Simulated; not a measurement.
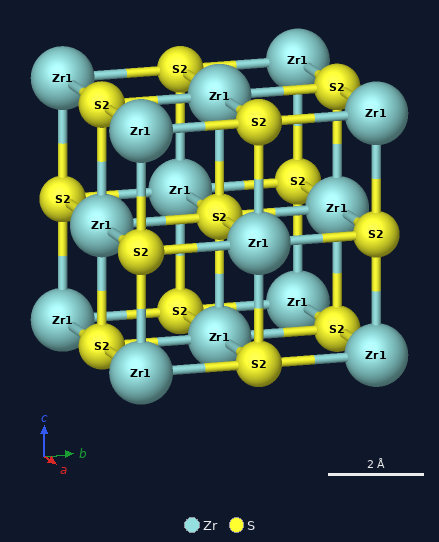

**Figure 1.** The input geometry of the first run (ball-and-stick view of the cell 4 times as large as that of the calculation, set on its symmetry axes, seen slightly off an axis; atoms are numbered from 1 in the order of the input).

**What a change does: single-point calculation on ZrS**

System: ZrS (2 atoms in the cell).
Method of the first run: DFT r2SCAN, scalar-relativistic, plane waves, PAW, no spin polarisation.

The structure derives from an entry of the Crystallography Open Database. Text and figures count atoms from 1; the logs count them from 0 in places.

## Input file, the first run
```yaml
crystal:
  lattice:
    - [0.0, 2.625, 2.625]
    - [2.625, 0.0, 2.625]
    - [2.625, 2.625, 0.0]
  atoms:
    - { symbol: Zr, position: [0.0, 0.0, 0.0] }
    - { symbol: S, position: [0.5, 0.5, 0.5] }
basis:
  ecutwfc: 500
kpoints:
  mp_grid: { grid: [6, 6, 6] }
hamiltonian:
  xc: r2scan
scf:
  occupations: { method: gaussian, width: 0.1 }
output:
  forces: true
  stress: true
  eigenvalues: true
```

Launched with:
```bash
dft run input.yaml --threads 1 --pin off --max-ram 2560MiB --backend cpu --events-out ev --progress --plain --runs-dir out
```

Hardware: 1 thread of Intel Xeon (Emerald Rapids), 32 GiB of memory available, shared host.

## Output, shortened to warnings, some set-up lines, iterations and results (the first run)
```
Basis set: ecut = 500 eV, 941 PW (Γ), exchange–correlation on 120×120×120 points (64 copies of the dense FFT grid, shifted against one another)
Symmetry: 48 space group operations
k-points: 16 of 216
Initial density: superposition of atomic densities (neutral atoms: chi_scale 0, normalization atom), corrected by the library's trained network
[...]
SCF iter   1: F=—  HF=-5103.867021 eV  |F-HF|=—  |Δ(HF+E_count)|=         —  Δρ=7.81e-3  dr2=2.23e-2  dr2_τ=1.68e-2  ethr=1.77e-3  ⟨swp⟩=5.1  Hψ=2733  notcnv=0  defer=1
SCF iter   2: F=—  HF=-5103.932281 eV  |F-HF|=—  |Δ(HF+E_count)|=   6.53e-2  Δρ=5.12e-3  dr2=9.40e-3  dr2_τ=2.06e-4  ethr=1.24e-4  ⟨swp⟩=2.0  Hψ=572  notcnv=0  defer=36
SCF iter   3: F=—  HF=-5103.931877 eV  |F-HF|=—  |Δ(HF+E_count)|=   4.04e-4  Δρ=1.12e-3  dr2=5.35e-4  dr2_τ=1.31e-4  ethr=5.22e-5  ⟨swp⟩=2.6  Hψ=421  notcnv=0  defer=36
SCF iter   4: F=—  HF=-5103.931840 eV  |F-HF|=—  |Δ(HF+E_count)|=   3.64e-5  Δρ=3.54e-4  dr2=2.28e-5  dr2_τ=2.08e-6  ethr=2.97e-6  ⟨swp⟩=2.1  Hψ=319  notcnv=0  defer=36
SCF iter   5: F=—  HF=-5103.931858 eV  |F-HF|=—  |Δ(HF+E_count)|=   1.78e-5  Δρ=7.26e-5  dr2=1.47e-6  dr2_τ=1.08e-7  ethr=1.27e-7  ⟨swp⟩=2.2  Hψ=357  notcnv=0  defer=36
SCF iter   6: F=-5103.931860 eV  HF=-5103.931860 eV  |F-HF|=7.30e-8  |Δ(HF+E_count)|=   1.58e-6  Δρ=1.06e-5  dr2=4.05e-8  dr2_τ=7.41e-10  ethr=5.56e-10  ⟨swp⟩=7.2  Hψ=1377  …
SCF 1 converged in 6 iterations: F = -5103.931860 eV  dr2 = 4.05e-8
SCF converged after 6 iterations
Free energy (F): -5103.931860 eV
Harris-Foulkes:  -5103.931860 eV  (|F-HF|=7.30e-8)
Internal energy: -5103.918664 eV  (E = F + TS)
E sigma→0 (E₀):  -5103.925262 eV
Entropy (-TS):   -0.013196 eV (-6.598 meV/atom)
Fermi energy:    14.905214 eV
--- Per-component energies (eV) ---
  E_band       = -84.441312
  E_kinetic    = 443.751048
  E_local      = -697.267512  (includes V_loc(G=0)·N_el)
  E_nonlocal   = 107.316495
  E_hartree    = 219.582941
  E_xc         = -249.465894
  E_vxc        = -307.991262  (∫ρ·V_xc dr)
  E_paw        = -3580.581776  (= ΣΔE_a)
  E_vpaw       = -86.068953  (= ΣTr[D̂ρ^β])
  E_aug_tail   = 0.000009  (compensation charges beyond the density's cutoff)
  E_vtau       = 16.655010  (kinetic-family band-sum trace: ∫τ·v_τ [+ j·A + Jᵃ·Aᵃ] dr)
  E_ewald      = -1346.979466
  E_core_change = -0.274508  (= ΣΔE_core)
  E_smearing   = -0.013196  (= −TS)
  E_closure    = -0.000000  (closes the sum)
  Σ components = -5103.931860   (vs F -5103.931860, Δ=0.00e0)
--- Forces (eV/Å), atoms counted from 1 ---
  atom   1  Zr    -0.00000000     0.00000000    -0.00000000
  atom   2  S      0.00000000    -0.00000000     0.00000000
  max |Σ_I F_I| component: 1.91e-30 eV/Å
--- Stress (GPa, compression-positive) ---
       -1.635972      -0.000000       0.000000
       -0.000000      -1.635972       0.000000
        0.000000       0.000000      -1.635972
  P = ⅓ Tr σ = -1.6360 GPa (-16.360 kbar)
```

The second run used a changed input.

## The two runs side by side

| quantity | the first run | the second run |
| --- | --- | --- |
| outcome | converged | converged |
| free energy per atom (eV) | −2551.9659 | −2551.9861 |
| energy per atom, smearing taken to zero (eV) | −2551.9626 | −2551.9842 |
| gap on the mesh (eV) | 0.00 | 0.00 |
| pressure (GPa) | −1.64 | −1.98 |
| largest force (eV/Å) | 0.000 | 0.000 |
| SCF iterations | 6 | 7 |
| irreducible k-points | 16 | 104 |
| plane waves at Γ | 941 | 941 |
| wall time (shared host) | 1.5 s | 7.2 s |

Which change of the input explains these differences?

The change (lines with − go, lines with + come):
```diff
-  mp_grid: { grid: [6, 6, 6] }
+  mp_grid: { grid: [14, 14, 14] }
+  populations: true
```

The free energy of the second run is 20.2 meV per atom lower, which measures how much it depends on this numerical setting. The pressure goes from −1.64 to −1.98 GPa. The SCF takes 7 iterations against 6. The irreducible k-points go from 16 to 104.

## Output, shortened to warnings, some set-up lines, iterations and results (the second run)
```
Basis set: ecut = 500 eV, 941 PW (Γ), exchange–correlation on 120×120×120 points (64 copies of the dense FFT grid, shifted against one another)
Symmetry: 48 space group operations
k-points: 104 of 2744
Initial density: superposition of atomic densities (neutral atoms: chi_scale 0, normalization atom), corrected by the library's trained network
[...]
SCF iter   1: F=—  HF=-5103.906742 eV  |F-HF|=—  |Δ(HF+E_count)|=         —  Δρ=7.27e-3  dr2=1.84e-2  dr2_τ=1.63e-2  ethr=1.77e-3  ⟨swp⟩=5.1  Hψ=17926  notcnv=0  defer=3
SCF iter   2: F=—  HF=-5103.972555 eV  |F-HF|=—  |Δ(HF+E_count)|=   6.58e-2  Δρ=4.85e-3  dr2=8.41e-3  dr2_τ=1.67e-4  ethr=1.02e-4  ⟨swp⟩=2.0  Hψ=3692  notcnv=0  defer=264
SCF iter   3: F=—  HF=-5103.972268 eV  |F-HF|=—  |Δ(HF+E_count)|=   2.87e-4  Δρ=1.24e-3  dr2=7.18e-4  dr2_τ=1.47e-4  ethr=4.67e-5  ⟨swp⟩=2.4  Hψ=2705  notcnv=0  defer=264
SCF iter   4: F=—  HF=-5103.972197 eV  |F-HF|=—  |Δ(HF+E_count)|=   7.06e-5  Δρ=3.60e-4  dr2=2.63e-5  dr2_τ=1.95e-6  ethr=3.99e-6  ⟨swp⟩=2.2  Hψ=2016  notcnv=0  defer=264
SCF iter   5: F=—  HF=-5103.972220 eV  |F-HF|=—  |Δ(HF+E_count)|=   2.21e-5  Δρ=8.66e-5  dr2=2.53e-6  dr2_τ=1.39e-7  ethr=1.46e-7  ⟨swp⟩=2.1  Hψ=2273  notcnv=0  defer=264
SCF iter   6: F=—  HF=-5103.972222 eV  |F-HF|=—  |Δ(HF+E_count)|=   2.86e-6  Δρ=1.89e-5  dr2=1.66e-7  dr2_τ=2.25e-9  ethr=1.41e-8  ⟨swp⟩=2.0  Hψ=1997  notcnv=0  defer=264
SCF iter   7: F=-5103.972223 eV  HF=-5103.972223 eV  |F-HF|=3.00e-9  |Δ(HF+E_count)|=   2.24e-7  Δρ=6.05e-6  dr2=1.61e-8  dr2_τ=6.29e-10  ethr=5.56e-10  ⟨swp⟩=8.1  Hψ=8678  …
SCF 1 converged in 7 iterations: F = -5103.972223 eV  dr2 = 1.61e-8
SCF converged after 7 iterations
Free energy (F): -5103.972223 eV
Harris-Foulkes:  -5103.972223 eV  (|F-HF|=3.00e-9)
Internal energy: -5103.964556 eV  (E = F + TS)
E sigma→0 (E₀):  -5103.968389 eV
Entropy (-TS):   -0.007667 eV (-3.834 meV/atom)
Fermi energy:    14.827267 eV
--- Per-component energies (eV) ---
  E_band       = -84.365492
  E_kinetic    = 443.701088
  E_local      = -697.413260  (includes V_loc(G=0)·N_el)
  E_nonlocal   = 107.332159
  E_hartree    = 219.715147
  E_xc         = -249.455629
  E_vxc        = -307.991510  (∫ρ·V_xc dr)
  E_paw        = -3580.590095  (= ΣΔE_a)
  E_vpaw       = -86.085203  (= ΣTr[D̂ρ^β])
  E_aug_tail   = 0.000009  (compensation charges beyond the density's cutoff)
  E_vtau       = 16.661271  (kinetic-family band-sum trace: ∫τ·v_τ [+ j·A + Jᵃ·Aᵃ] dr)
  E_ewald      = -1346.979466
  E_core_change = -0.274508  (= ΣΔE_core)
  E_smearing   = -0.007667  (= −TS)
  E_closure    = -0.000000  (closes the sum)
  Σ components = -5103.972223   (vs F -5103.972223, Δ=0.00e0)
--- Forces (eV/Å), atoms counted from 1 ---
  atom   1  Zr    -0.00000000     0.00000000    -0.00000000
  atom   2  S      0.00000000     0.00000000     0.00000000
  max |Σ_I F_I| component: 6.05e-30 eV/Å
--- Stress (GPa, compression-positive) ---
       -1.981007       0.000000       0.000000
        0.000000      -1.981007      -0.000000
       -0.000000       0.000000      -1.981007
  P = ⅓ Tr σ = -1.9810 GPa (-19.810 kbar)
--- Löwdin populations: 2 sites ---
  site symbol       q [e]
     0     Zr     11.6541
     1      S      6.2032
  spilling = 0.007931 (of n_electrons = 18.000000)
```
